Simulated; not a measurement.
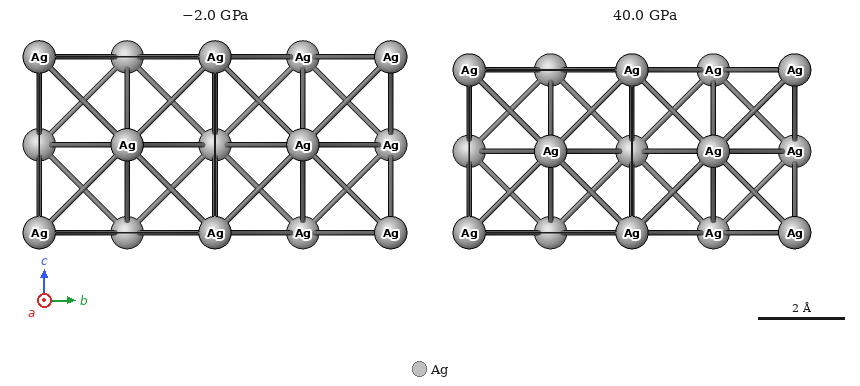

Crystalline Ag (set up in Fm-3m), relaxed (cell and atoms) at several target pressures. The picture shows the first and the last member. Style: ball-and-stick. Shown: the conventional cell (4 times the calculation's cell), repeated 1 × 2 × 1 with one cell outlined, along the a axis. Lengths and directions refer to the drawn axes.

Computed with an electronic-structure code: DFT r2SCAN, scalar-relativistic, plane waves, PAW. Set-up: plane-wave cutoff 500 eV; k-point mesh 18 × 18 × 18; occupations gaussian; smearing width 0.1 eV; no spin polarisation; cell and atoms relaxed; force threshold 0.008 eV/Å.

```json
{"pressure (GPa)": "−2.0", "volume (Å³/atom)": "17.636", "a (Å)": "4.132"}
{"pressure (GPa)": "0.0", "volume (Å³/atom)": "17.285", "a (Å)": "4.104"}
{"pressure (GPa)": "2.0", "volume (Å³/atom)": "16.966", "a (Å)": "4.079"}
{"pressure (GPa)": "5.0", "volume (Å³/atom)": "16.559", "a (Å)": "4.046"}
{"pressure (GPa)": "10.0", "volume (Å³/atom)": "?", "a (Å)": "?"}
{"pressure (GPa)": "20.0", "volume (Å³/atom)": "15.147", "a (Å)": "3.928"}
{"pressure (GPa)": "40.0", "volume (Å³/atom)": "13.993", "a (Å)": "3.825"}
```

> Fill in the missing row.

Murnaghan's form V = V₀(1 + B′P/B₀)^(−1/B′), with V₀ = 17.285 Å³ from the row at zero pressure, fits the other rows with B₀ = 105 GPa and B′ = 5.13 (largest miss 0.013 Å³). At 10.0 GPa it gives 17.285 × (1 + 5.13 × 10.0/105)^(−1/5.13) = 15.995 Å³ per atom. The calculation gives 15.997 Å³/atom (a = 4.000 Å). The estimate is 0.002 Å³/atom too low. From the first member to the last: Ag–Ag 2.922 → 2.705 Å.

The whole series:

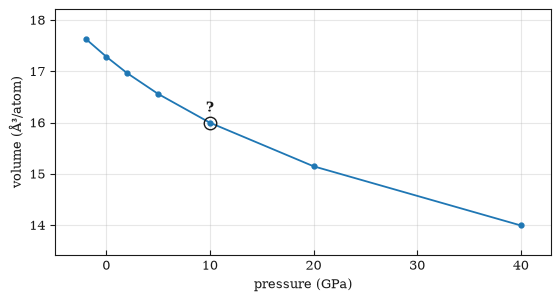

Each member starts from this one structure; whether another phase lies lower wasn't checked.

Timing: 7 of the runs behind this took 25 to 49 s of wall time each (median 46 s), on one thread of Intel Xeon at 2.5 GHz (Skylake/Cascade Lake). Among them: r2SCAN cell relaxation, 25 s. Launch command: `dft run input.yaml --threads 1 --pin off --max-ram 2560MiB --backend cpu --events-out ev --progress --plain --runs-dir out`. The hosts were shared with other jobs. The program was a development build.
